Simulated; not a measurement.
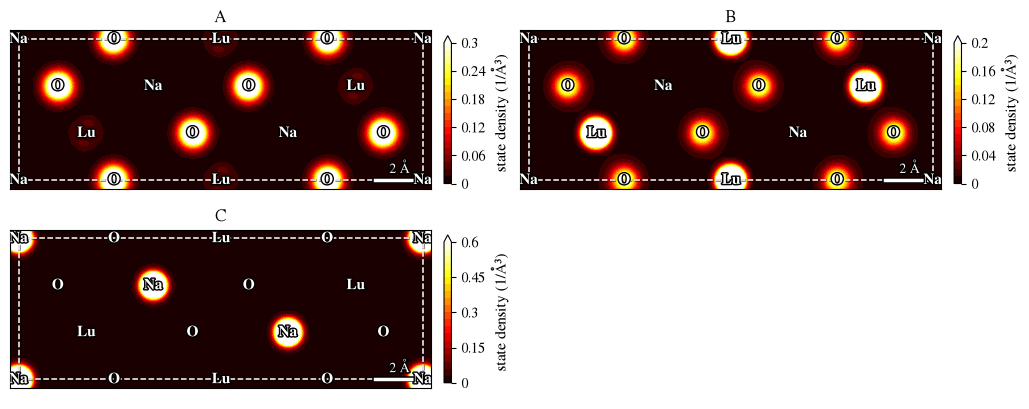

NaLuO$_{2}$: densities of the states in three energy windows, on the (110) plane of the conventional cell.

Space group R-3m; not relaxed (largest force 0.5 eV/Å); the calculation finds a residual pressure of about 7 GPa at this fixed cell. The cell comes from a database of computed structures, not from a measurement.

The calculation used DFT PBE, scalar-relativistic, plane waves, PAW.

In a PAW calculation such maps are meaningful between the atoms, not at the nuclei.

Question: Match the panels to the energy ranges (zero at the valence-band maximum): −21.77 to −21.59 eV, −16.7 to −15.2 eV and −4.0 to 0.0 eV.

Answer: Panel A: −16.7 to −15.2 eV, a separate group of bands (semicore or deep states), mainly O 2s (80 %) and Lu 5d (10 %).
Panel B: −4.0 to 0.0 eV, the whole upper valence band, mainly Lu 4f (55 %) and O 2p (40 %) (semilocal functionals place f levels too near the Fermi level).
Panel C: −21.77 to −21.59 eV, a separate group of bands (semicore or deep states), mainly Na 2p (over 95 %).
The characters are Löwdin shares on a minimal set of atomic orbitals.

Run time: 12 s on 1 thread of Intel(R) Xeon(R) Platinum 8488C (Sapphire Rapids) (shared host), peak memory 0.56 GiB.
